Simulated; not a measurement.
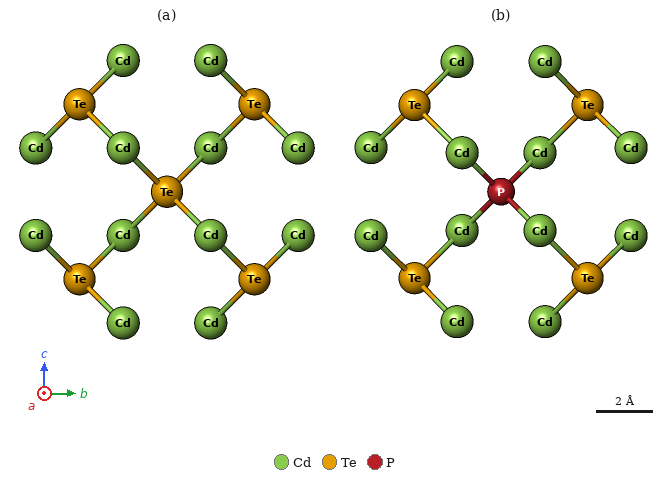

Left: perfect CdTe. Right: the same region with one point defect, after relaxing the atoms in a supercell of 54 sites. Style: ball-and-stick. Shown: the atoms within 5.4 Å of one point, in a slice 4.2 Å thick across the line of sight, along the a axis.

Method: DFT, PBE, plane-wave PAW, default files, scalar-relativistic, frozen cores. Settings: plane-wave cutoff 420 eV; k-point mesh 2 × 2 × 2; occupations fermi dirac; smearing width 0.01 eV; no spin polarisation. A uniform background neutralises the charged cell. The axes drawn are those of the host's conventional cell.

Which defect is it?

Answer. A tellurium atom is replaced by phosphorus.

The charge state of the cell is −1.

What does the relaxation do around it?

Answer. In the host the Te atom has 4 Cd at 2.72 Å; the P atom ends with 4 Cd at 2.42 Å. Of the host's atoms, a cadmium atom moves furthest from its site, by 0.30 Å. Relaxing the atoms from the host's sites lowers the energy by 1.33 eV.

Limits of the set-up: the cell is charged, on a uniform background, and energies carry no finite-size correction.

The run behind this (54 atoms in its input) took 2.6 min of wall time on 4 threads of Intel Xeon 6975P-C (Granite Rapids), with a peak memory of 5.9 GiB. Command: `dft run input.yaml --threads 4 --pin off --max-ram 8192MiB --backend cpu --events-out ev --progress --plain --runs-dir out`. The machine was shared, and the program was a development build.
